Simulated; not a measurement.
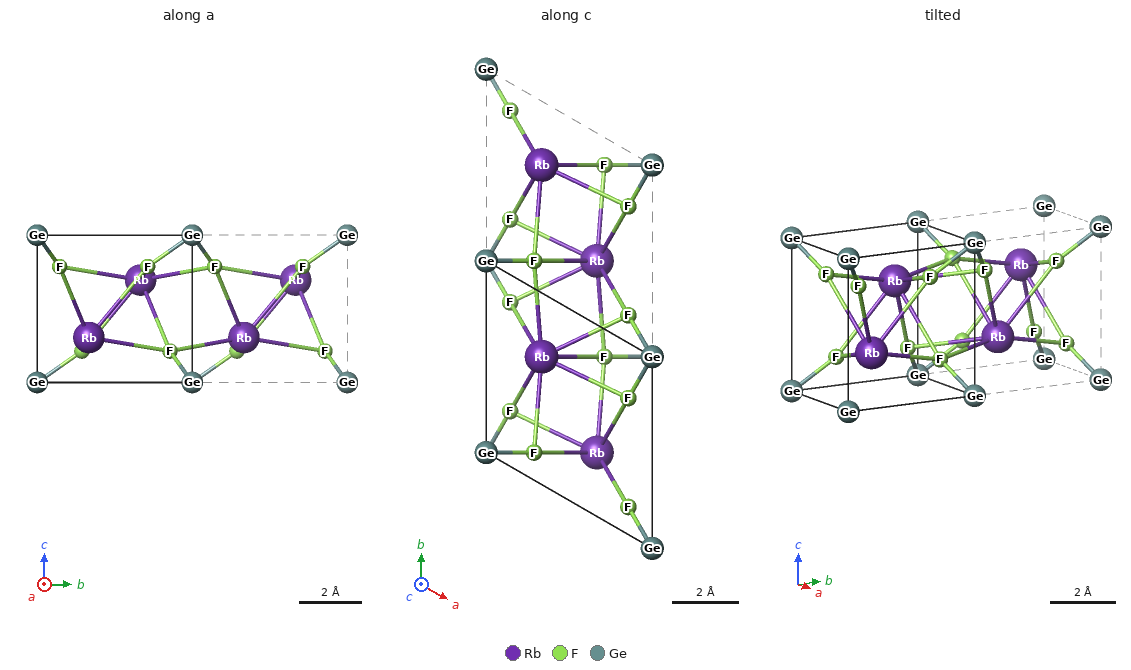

Shown here is a ball-and-stick view of the crystal, taken along the a axis, along the c axis and slightly off an axis. The solid frame is a single conventional unit cell within a 1×2×1 block.

What can be read from this drawing?

- The solid is Rb₂GeF₆.
- Space group: P-3m1 (No. 164). Lattice: primitive hexagonal.
- The cell comprises 1 formula unit: 2 Rb, 1 Ge, 6 F.
- About every Rb there are twelve F at about 2.9 to 3.1 Å. F is surrounded by four Rb and one Ge in a distorted square pyramidal arrangement (about 2.9 to 3.1 Å to Rb, 1.8 Å to Ge). Ge is linked to six F in an octahedral arrangement at about 1.8 Å.
- With all bonds counted the structure is a three-dimensional framework. Leaving out the bonds to Rb, what remains is separate GeF6 groups.

The geometry is that of a structure as deposited in the Crystallography Open Database, scaled to 99.5 % of the listed volume, without relaxation. It was run through an electronic-structure code as a DFT input.

At this level of theory the cell isn't at rest (force components up to 0.9 eV/Å), so its distances can differ from those at equilibrium, the more so the softer the solid.

The run behind this (9 atoms in its input) took 83 s (wall time) on one thread of Arm Neoverse V2. The command was `dft run input.yaml --threads 1 --pin off --max-ram 2560MiB --backend cpu --events-out ev --progress --plain --runs-dir out`. The host was shared, and the program was a development build.
